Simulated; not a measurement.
AlN (space group Fm-3m, No. 225): a calculation's input that goes back to an entry of the Crystallography Open Database (an earlier step may have relaxed or displaced it).

```xyz
8
Lattice="3.9691 0.0000 0.0000 0.0000 3.9691 0.0000 0.0000 0.0000 3.9691" Properties=species:S:1:pos:R:3 pbc="T T T"
Al    0.0000    0.0000    0.0000
N     1.9846    0.0000    0.0000
Al    0.0000    1.9846    1.9846
N     1.9846    1.9846    1.9846
Al    1.9846    0.0000    1.9846
N     0.0000    0.0000    1.9846
Al    1.9846    1.9846    0.0000
N     0.0000    1.9846    0.0000
```

Describe the stacking along [111], with columns A (0, 0), B (1/3, 2/3), C (2/3, 1/3) of the hexagonal mesh spanned by (a − b)/2 and (b − c)/2.

Al(A) – N(C) – Al(B) – N(A) – Al(C) – N(B) (six layers in 6.87 Å).

N layers alone: CAB, the cubic close-packed type.

Al: three octahedral sites in each hexagonal cell.

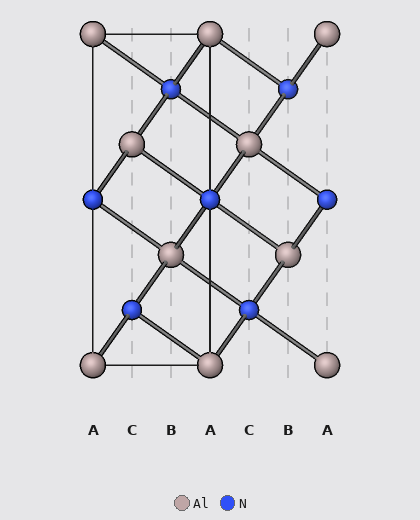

The picture looks along a close-packed row of the hexagonal mesh; [111] points upwards. The dashed lines mark the three columns A (0, 0), B (1/3, 2/3) and C (2/3, 1/3). The box is the hexagonal cell of the face-centred cubic lattice. The sequence starts with the first layer at or above the cell's origin.

Time and hardware: the PBEsol single point behind this (2 atoms in its input) took 0.62 s of wall time on 4 threads (processor not recorded). The program was a development build.
